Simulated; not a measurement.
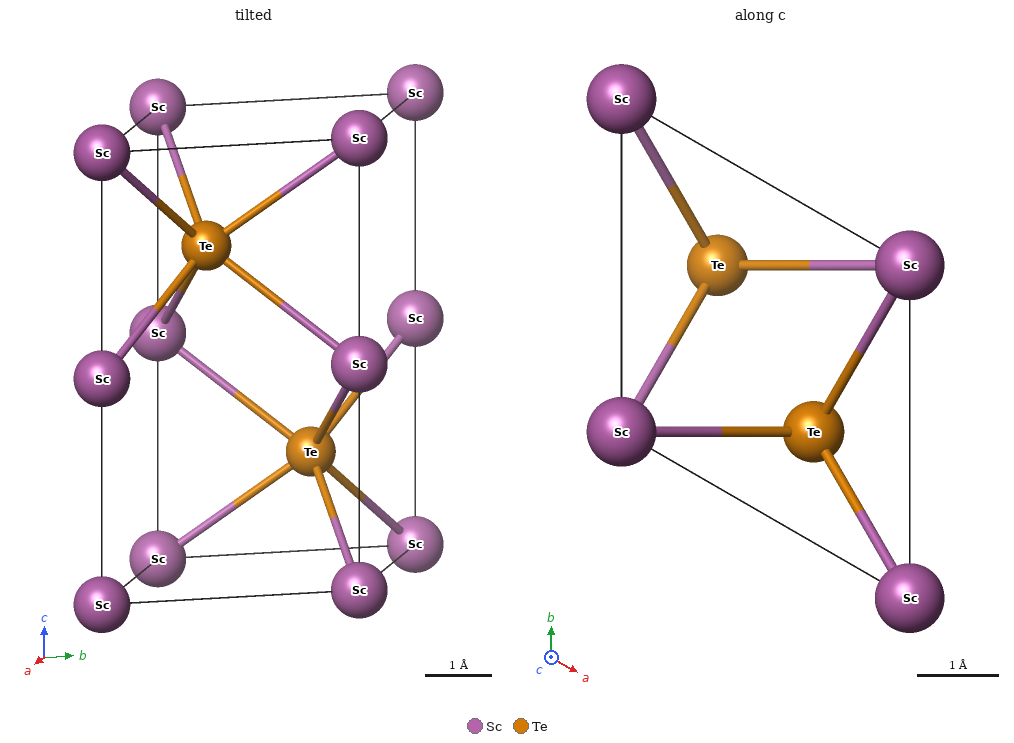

This ball-and-stick model is shown slightly off an axis and along the c axis. The parallelepiped is the conventional unit cell. Cell: a = 4.12 Å, b = 4.12 Å, c = 6.99 Å, α = 90.00°, β = 90.00°, γ = 120.00°.

The structure comes from a structure as deposited in the Crystallography Open Database. Earlier steps of the study, as a rule a relaxation of our own, may have changed the cell and positions, so they can lie some per cent off the listed ones. It was run through an electronic-structure code as a DFT input.

**What structure is drawn here?**

The stoichiometry is ScTe. Space group: P6_3/mmc (No. 194). Lattice: primitive hexagonal. In terms of structure types, this is nickel arsenide (NiAs) type. Cell content: 2 Sc, 2 Te, that is 2 formula units. The neighbours of Sc are six Te in an octahedral arrangement at about 3.0 Å. Each Te atom is coordinated by six Sc in a distorted trigonal prismatic arrangement at about 3.0 Å. The bonds build a three-dimensional framework.

Computed with an electronic-structure code, DFT LDA, scalar-relativistic, plane waves, PAW. Settings: a cutoff energy of 420 eV, k-points on a 12×12×8 grid, Gaussian smearing of 0.1 eV, no spin polarisation.

**What does the calculation say: metal or gapped?**

No gap: in this calculation bands cross the Fermi level.

**What net charge does each kind of atom have (Bader)?**

Sc +1.33 e; Te -1.33 e.

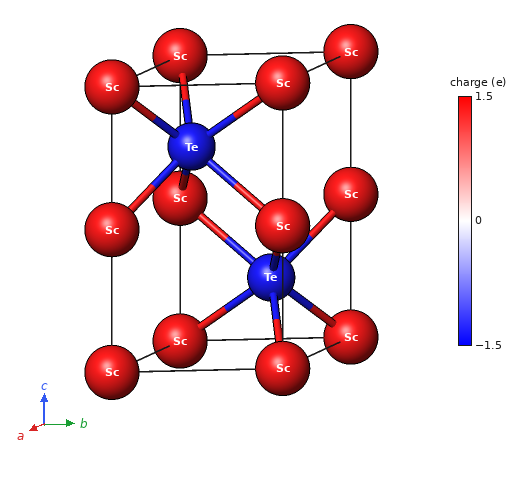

The atoms coloured by those charges. The run's cell of 4 atoms is drawn.

**Does the calculation find this structure at rest?**

No. All forces vanish to within 0.01 eV/Å. The pressure is -4.9 GPa, so the cell would contract.

Run time: the LDA single point behind this (4 atoms in its input) needed 39 s of wall time on one thread of AMD EPYC 9R45 (Zen 5), with a peak memory of 0.67 GiB. Command: `dft run input.yaml --threads 1 --pin off --max-ram 2560MiB --backend cpu --events-out ev --progress --plain --runs-dir out`. The host was shared with other jobs. The program was a development build.
